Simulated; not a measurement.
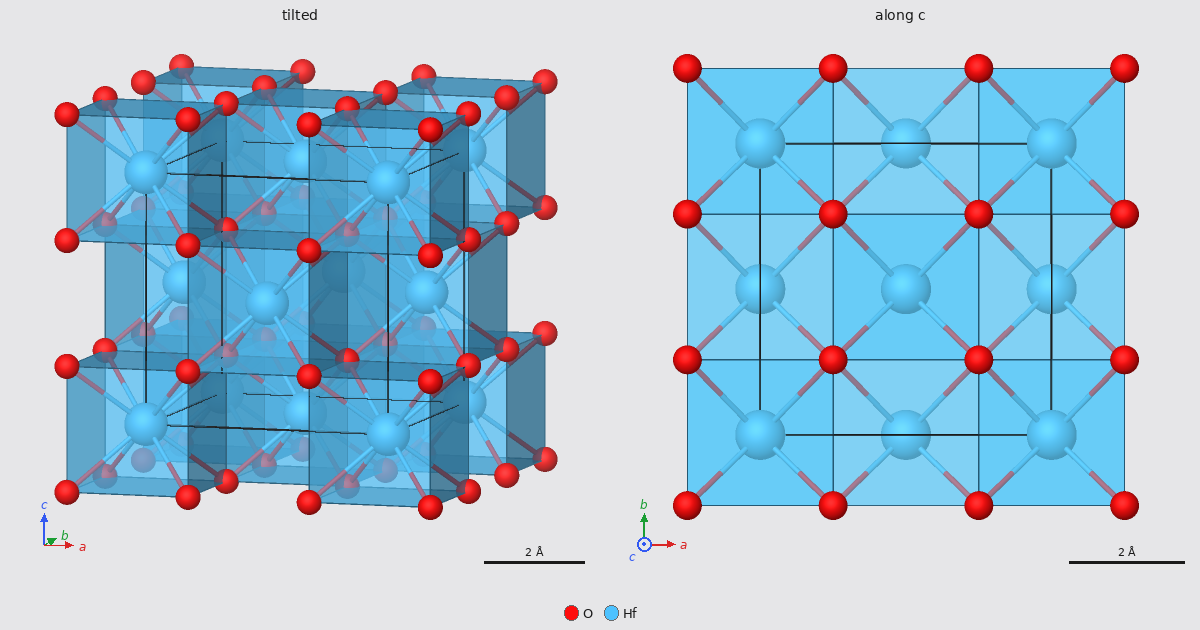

View slightly off an axis and along the c axis, drawn as a polyhedral model. Atoms at the boundary of the drawn cell (a repeat of the simulation cell) (the box) are drawn once for each face, edge or corner they touch. A few atoms beyond the faces are included.

HfO2, a = 5.10 Å, b = 5.10 Å, c = 5.10 Å, α = 90.00°, β = 90.00°, γ = 90.00°.

Theory: DFT PBE, scalar-relativistic, plane waves, PAW. Numerical settings: an energy cutoff of 420 eV, k-points about 0.27 Å⁻¹ apart, Gaussian smearing of 0.05 eV, no spin polarisation.

### What is the band gap, if any?

An insulator at this level, with a gap of 3.75 eV on the k-mesh (the true edges may lie between mesh points, so the gap can be somewhat smaller).

### Give the pressure and its sign.

The computed pressure is 0.1 GPa, close to zero.

It goes back to a structure as deposited in the Crystallography Open Database. The cell was then strained or its atoms displaced on purpose. An electronic-structure calculation with the program was run on it.

Timing: the PBE single point behind this (3 atoms in its input) took 3.7 s on one thread of Intel Xeon Platinum 8259CL (Skylake/Cascade Lake), with a peak memory of 0.4 GiB. The host was shared, so the time is rough. The program was a development build.
